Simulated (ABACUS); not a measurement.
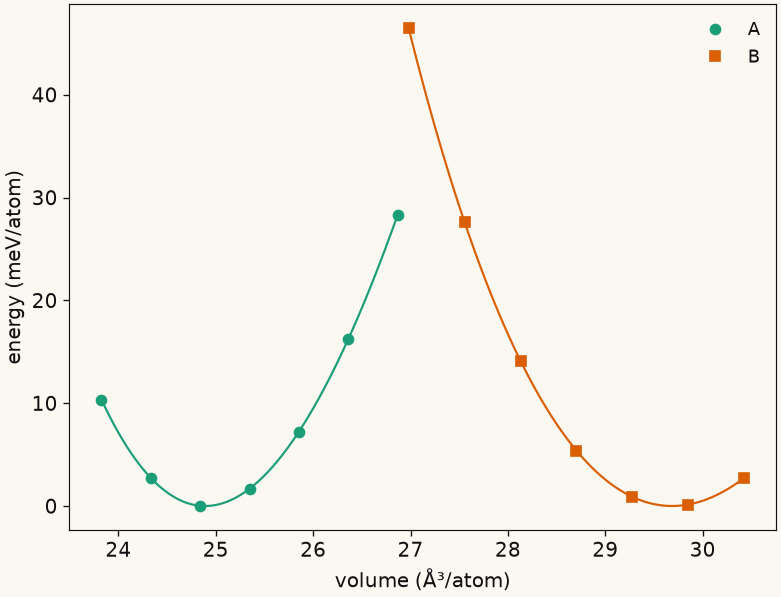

The figure compares two calculations of the energy against volume, each curve from its own zero. The first is for SnSb, space group R-3m (No. 166).

The cell holds 2 atoms.

Method: DFT in plane waves or numerical atomic orbitals with pseudopotentials, no spin polarisation; energies at scaled volumes of the given cell, shape and fractions fixed, counted from the fit's minimum, third-order Birch-Murnaghan fit (ABACUS 3.10.1). Level: PBE.

- k mesh: 8×8×8
- occupations: Fermi–Dirac
- smearing width: 0.05 eV
- potentials: PseudoDojo NC SR 0.4.1 PBE standard
- wave cutoff: 1102 eV
- density cutoff: 4408 eV
- program settings: basis pw

In the second, Sn is replaced by As on all its sites, which gives SbAs in the same structure. The second calculation uses wave cutoff 1142.878 eV.

**Which of A and B is the second calculation, and what did the change do?**

A. The equilibrium volume falls from 29.68 to 24.89 Å³/atom (−16 %) and the bulk modulus rises from 49.7 to 66.9 GPa (+35 %).

For both, limits of the calculation: the atomic fractions, and in a volume scan the shape, are frozen while scaling, which makes layered, chain and framework solids too stiff.

V0 and the bulk modulus come from third-order Birch–Murnaghan fits.

Cost: 16 timed runs behind this (PBE equation of state; inputs of 2 atoms) took 14 s to 5.1 min of wall time each (median 38 s), on 4 MPI ranks of Intel Xeon 6975P-C (Granite Rapids) or Intel Xeon Platinum 8259CL (Skylake/Cascade Lake). Launch command: `OMP_NUM_THREADS=1 mpirun -np 4 abacus > log`. The hosts were shared, so the times are rough.
